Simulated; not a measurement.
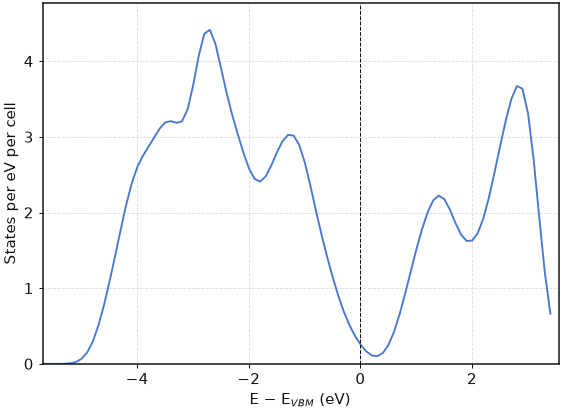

Density of states. Energies are counted from the top of the valence band. The DOS curve is built from the levels of the k mesh with Gaussians 0.55 eV wide, which also blur the band edges; ripples of that width can come from the mesh.

The material is ZrSeS, space group P3m1 (No. 156), 3 atoms in the cell, relaxed with r2SCAN+rVV10; a = 3.731 Å, c = 6.027 Å (hexagonal axes).

Level of theory: PBE, built-in PAW set, no spin polarisation, no spin-orbit coupling, 12×12×4 k mesh, 420 eV cutoff, Fermi-Dirac smearing of 0.02 eV.

Metal or insulator, going by the density of states?

Answer. There is a gap; over the k points computed it is 0.61 eV (indirect; the smallest direct gap on the k mesh is 1.26 eV).

Where is the tallest peak of the filled states in the window?

Answer. Within the window shown, the tallest peak of the filled states lies 2.7 eV under the valence-band top, at about 4.4 states per eV and cell.

Spin-orbit coupling is left out, which matters for Se. LDA, GGA and most meta-GGA functionals understate gaps. The cell comes from a database of computed structures, and whether it is the stable form of this composition wasn't checked.

The PBE band structure behind this (3 atoms in its input) needed 7.6 s on 2 threads of Arm Neoverse V2. Launch command: `dft run input.yaml --threads 2 --pin off --max-ram 2211MiB --backend cpu --events-out ev --progress --plain --runs-dir out`. The host was shared, and the program was a development build.
